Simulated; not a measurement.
System: Sn₂Au, space group Pbca (No. 61).

Starting cell:
```
CELL_PARAMETERS angstrom
6.89800 0.00000 0.00000
0.00000 7.01100 0.00000
0.00000 0.00000 11.77300
ATOMIC_POSITIONS crystal
Sn 0.85258 0.25116 0.08937
Sn 0.64742 0.74884 0.58937
Sn 0.35258 0.24884 0.91063
Sn 0.14742 0.75116 0.41063
Sn 0.14742 0.74884 0.91063
Sn 0.35258 0.25116 0.41063
Sn 0.64742 0.75116 0.08937
Sn 0.85258 0.24884 0.58937
Sn 0.12914 0.52783 0.17234
Sn 0.37086 0.47217 0.67234
Sn 0.62914 0.97217 0.82766
Sn 0.87086 0.02783 0.32766
Sn 0.87086 0.47217 0.82766
Sn 0.62914 0.52783 0.32766
Sn 0.37086 0.02783 0.17234
Sn 0.12914 0.97217 0.67234
Au 0.01177 0.89185 0.11650
Au 0.48823 0.10815 0.61650
Au 0.51177 0.60815 0.88350
Au 0.98823 0.39185 0.38350
Au 0.98823 0.10815 0.88350
Au 0.51177 0.89185 0.38350
Au 0.48823 0.39185 0.11650
Au 0.01177 0.60815 0.61650
```

Method: volume and cell lengths of one structure relaxed by several density functionals; plane waves with PAW datasets, Γ-centred k mesh. All runs: no spin polarisation.

- occupations: Gaussian
- smearing width: 0.1 eV

The space group named is that of the starting cell.

Predict the volume by functional. The cases: LDA; PBE.

LDA gives 23.37 Å³/atom, PBE 25.46 Å³/atom.

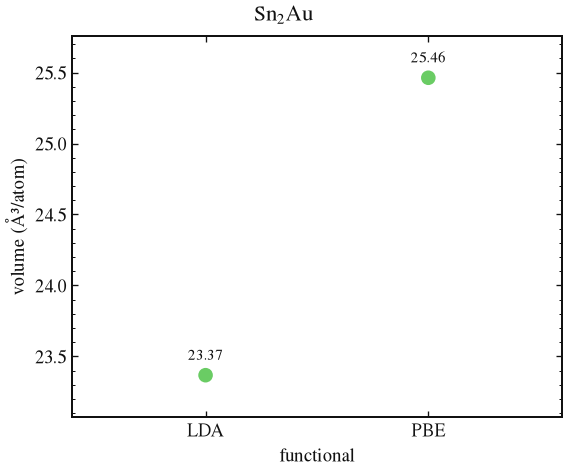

Wall-clock times with 24 atoms in the input, where recorded: PBE cell relaxation, 13 min; LDA cell relaxation, 15 min. They ran on 4 threads of Intel Xeon at 2.7 GHz. Each time covers all that its run computed. The hosts were shared, so the times are rough. The program was a development build.
